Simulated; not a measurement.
A series of calculations on Ti

### Relaxation

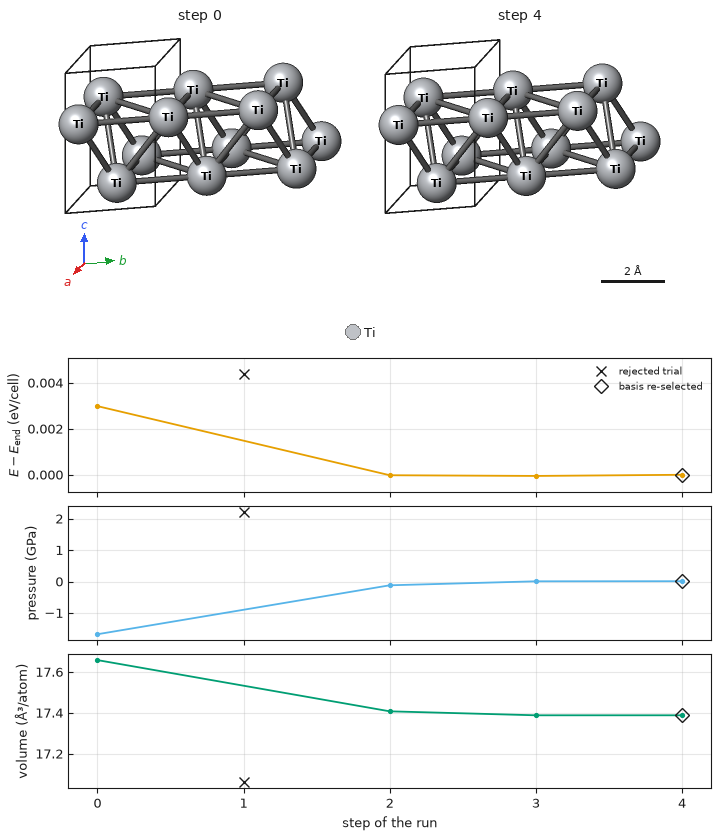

First and last geometry of a relaxation of a crystal of Ti (set up in P6_3/mmc), with the history of the run. A ball-and-stick model of the cell of the calculation, repeated 2 × 3 × 1 with one cell outlined, seen slightly off an axis.

Computed with DFT PBE, scalar-relativistic, plane waves, PAW.

Input file:
```yaml
crystal:
  lattice:
    - [2.9499978604, 0.0, 0.0]
    - [-1.4749989302, 2.5547730882, 0.0]
    - [0.0, 0.0, 4.686]
  atoms:
    - { symbol: Ti, position: [0.3333333333, 0.6666666667, 0.25] }
    - { symbol: Ti, position: [0.6666666667, 0.3333333333, 0.75] }
basis:
  ecutwfc: 420
kpoints:
  mp_grid: { grid: [18, 18, 10] }
hamiltonian:
  xc: pbe
scf:
  occupations: { method: gaussian, width: 0.1 }
output:
  forces: true
  stress: true
  eigenvalues: true
relax:
  adjacent_minimum: "off"
  f_tol: 0.005
  max_steps: 80
  cell: { stress_tol: 0.05 }
```

Launched with:
```bash
dft run input.yaml --threads 1 --pin off --max-ram 2560MiB --backend cpu --events-out ev --progress --plain --runs-dir out
```

Read the history and describe the run.

It converged. The atoms keep their places relative to the cell (all moves are under 0.005 Å). The drawn cell changes as follows: a = b 2.950 → 2.938 Å (−0.4 %), c 4.686 → 4.651 Å (−0.8 %); the volume changes by −1.5 %. Near-neighbour distances that change, for instance: Ti1–Ti2 2.897 → 2.878 Å, Ti1–Ti1 2.950 → 2.938 Å. The space group stays P6_3/mmc (No. 194). The energy falls by 3.0 meV per cell of the calculation in 2 accepted moves (4 points after the start). All forces vanish by symmetry, so only the cell relaxes. The pressure goes from −1.67 to 0.01 GPa. The line search rejected the trial step at point 1 of the run, counted from 0. The SCF was repeated once at an unchanged geometry on a basis and grid sized afresh for the cell, which shifted the energy by 0.1 meV per cell of the calculation at most.

```csv
step,"E − E(0), meV/atom","pressure, GPa","volume, Å³/atom",note
0,0.00,-1.67,17.658,
1,0.70,2.21,17.060,rejected
2,-1.50,-0.12,17.408,
3,-1.52,0.01,17.388,
4,-1.49,0.01,17.388,"same geometry, new basis"
```

### Relaxation

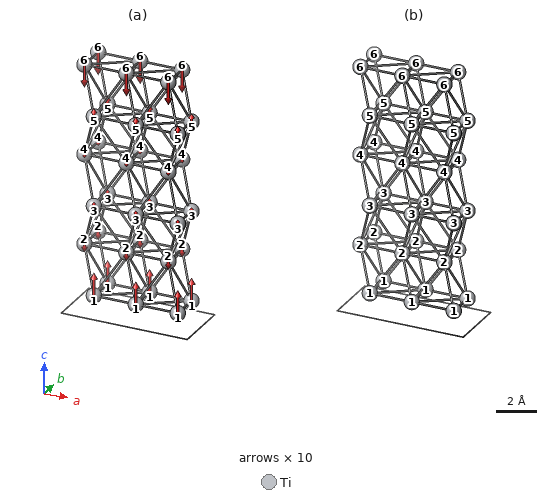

The structure of a slab of composition Ti (cut from the P6_3/mmc phase) before (left) and after (right) a relaxation, at one scale. The red arrows give the displacements, magnified 10 times.

A ball-and-stick model of the 3 × 2 repeat of the cell, outlined in the plane, without the vacuum, seen from a free direction.

Case: (0 0 1) slab, atoms relaxed. The slab is the (0 0 1) face of Ti.

Theory: DFT PBE, scalar-relativistic, plane waves, PAW.

Input file:
```yaml
crystal:
  lattice:
    - [2.9384580613, 0.0, 0.0]
    - [-1.4692290307, 2.544779329, 0.0]
    - [0.0, 0.0, 26.6265850347]
  atoms:
    - { symbol: Ti, position: [0.6666666667, 0.3333333333, 0.2816733723] }
    - { symbol: Ti, position: [0.3333333333, 0.6666666667, 0.3690040234] }
    - { symbol: Ti, position: [0.6666666667, 0.3333333333, 0.4563346745] }
    - { symbol: Ti, position: [0.3333333333, 0.6666666667, 0.5436653255] }
    - { symbol: Ti, position: [0.6666666667, 0.3333333333, 0.6309959766] }
    - { symbol: Ti, position: [0.3333333333, 0.6666666667, 0.7183266277] }
basis:
  ecutwfc: 420
kpoints:
  mp_grid: { grid: [12, 12, 1] }
hamiltonian:
  xc: pbe
scf:
  occupations: { method: gaussian, width: 0.1 }
output:
  forces: true
  eigenvalues: true
  write_density: true
  write_potential: true
  elf: true
  volumetric_format: npy
relax:
  adjacent_minimum: "off"
  f_tol: 0.02
  max_steps: 60
efield:
  axis: 3
  dipole_correction: true
  ramp_width: 0.04
```

Command:
```bash
dft run input.yaml --threads 1 --pin off --max-ram 2560MiB --backend cpu --events-out ev --progress --plain --runs-dir out
```

**Describe what moved and what it gained.**

The largest moves relative to the structure's centre, 0.12 Å, are those of Ti1 and Ti6. Ti6 goes along the normal (−c). The cell doesn't change. Near-neighbour distances that change, for instance: Ti1–Ti2 2.878 → 2.747 Å, Ti2–Ti3 2.878 → 2.932 Å, Ti3–Ti4 2.878 → 2.844 Å. The energy falls by 0.105 eV per cell of the calculation in 2 accepted moves (3 points after the start). The largest force component goes from 0.61 to 0.02 eV/Å. 1 step only repeated the SCF at the same geometry. Cost: 77 s on 1 thread of Arm Neoverse V1 (shared host), peak memory 0.43 GiB.

### A change

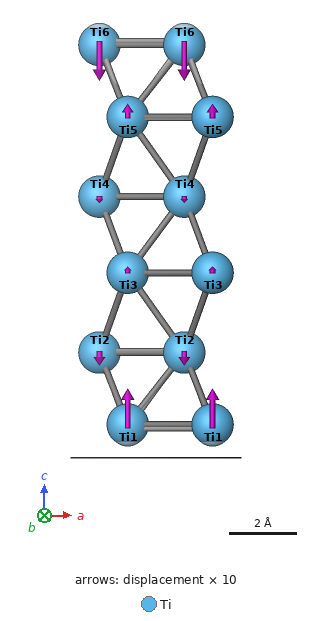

A (0 0 1) slab of Ti as cut from the relaxed bulk, drawn pale, and a changed version of it, drawn solid. The purple arrows show how the atoms are displaced, magnified 10 times. A ball-and-stick model of the 2 × 3 repeat of the cell, outlined in the plane, without the vacuum, seen along the b axis.

All numbers below come from an electronic-structure code, DFT PBE, scalar-relativistic, plane waves, PAW. Set-up: plane-wave cutoff 420 eV; occupations gaussian; smearing width 0.1 eV; no spin polarisation. The k-mesh is chosen for each cell (12×12×8, 12×12×1).

Q: Describe the change and its computed effect.

A: The atoms of the slab are relaxed at the bulk's in-plane cell. The surface energy (mean of the two faces) falls from 2.10 to 1.98 J/m². The top spacing, between the Ti and Ti planes, goes from 2.33 to 2.16 Å (−7.1 %), the bottom one (Ti to Ti) from 2.33 to 2.16 Å (−7.1 %). The lattice vectors keep their values. The largest moves relative to the structure's centre, 0.12 Å, are those of Ti1 and Ti6. Ti6 goes along the normal (−c). Among the bonded contacts that change: Ti–Ti 2.878 → 2.747 to 2.932 Å.
